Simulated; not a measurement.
Take the following structure.

```
CELL_PARAMETERS angstrom
4.00416 0.00000 0.00000
-2.00208 3.46771 0.00000
0.00000 0.00000 14.14505
ATOMIC_POSITIONS crystal
Ge 0.00000 0.00000 0.68107
Ge 0.00000 0.00000 0.85428
Ge 0.00000 0.00000 0.14572
Ge 0.00000 0.00000 0.31893
Ge 0.33333 0.66667 0.62283
Ge 0.66667 0.33333 0.91252
Ge 0.66667 0.33333 0.08748
Ge 0.33333 0.66667 0.37717
```

Describe what this structure looks like.

The element is germanium. Its lattice is primitive hexagonal, its space group P-6m2 (No. 187). The cell holds eight atoms. With all contacts inside bonding distance counted, the coordination numbers are Ge 3 to 4 (mean 3.8). The contacts within bonding distance build Ge layers parallel to (001).

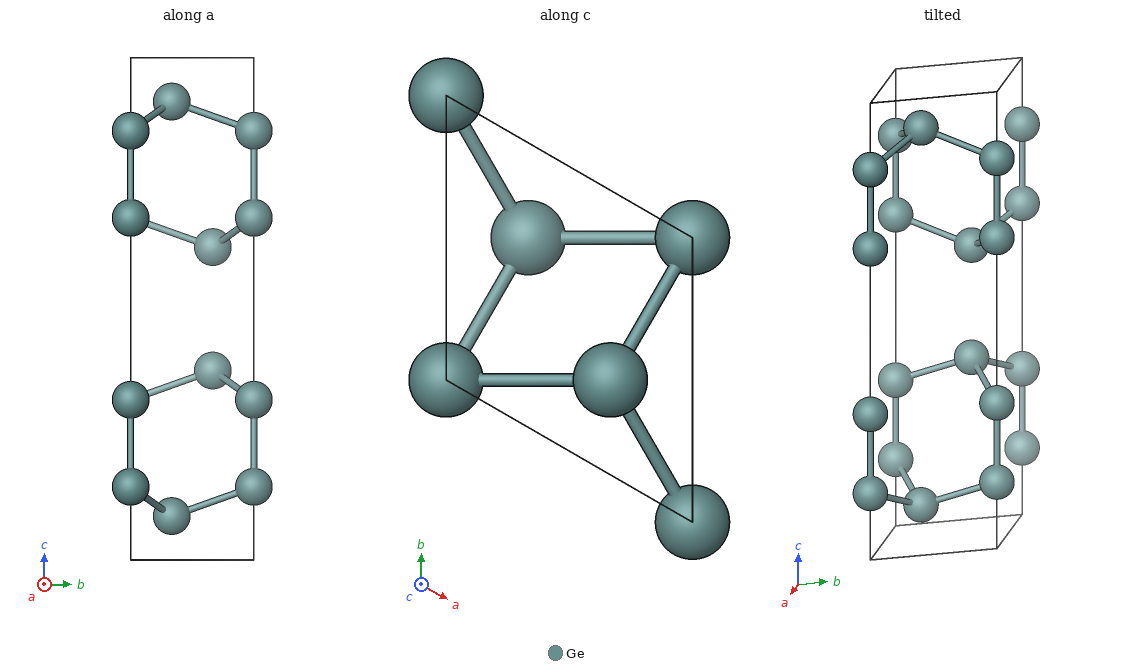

Ball-and-stick representation of a periodic structure, projected along the a axis, along the c axis and slightly off an axis. Atoms at the boundary of the conventional unit cell (the box) are drawn once for each face, edge or corner they touch.

The starting point was a structure listed in the Materials Project. The crystal was then opened or pressed together across a cut. A calculation with the program used it as input.

At this level of theory the run's own cell isn't at rest (forces up to 0.9 eV/Å), so its distances can differ from those at equilibrium, the more so the softer the solid.

The PBEsol single point behind this (8 atoms in its input) took 19 s of wall time on 2 threads of Arm Neoverse V1, with a peak memory of 0.61 GiB. Command: `dft run input.yaml --threads 2 --pin off --max-ram 5120MiB --backend cpu --events-out ev --progress --plain --runs-dir out`. The host was shared, and the program was a development build.
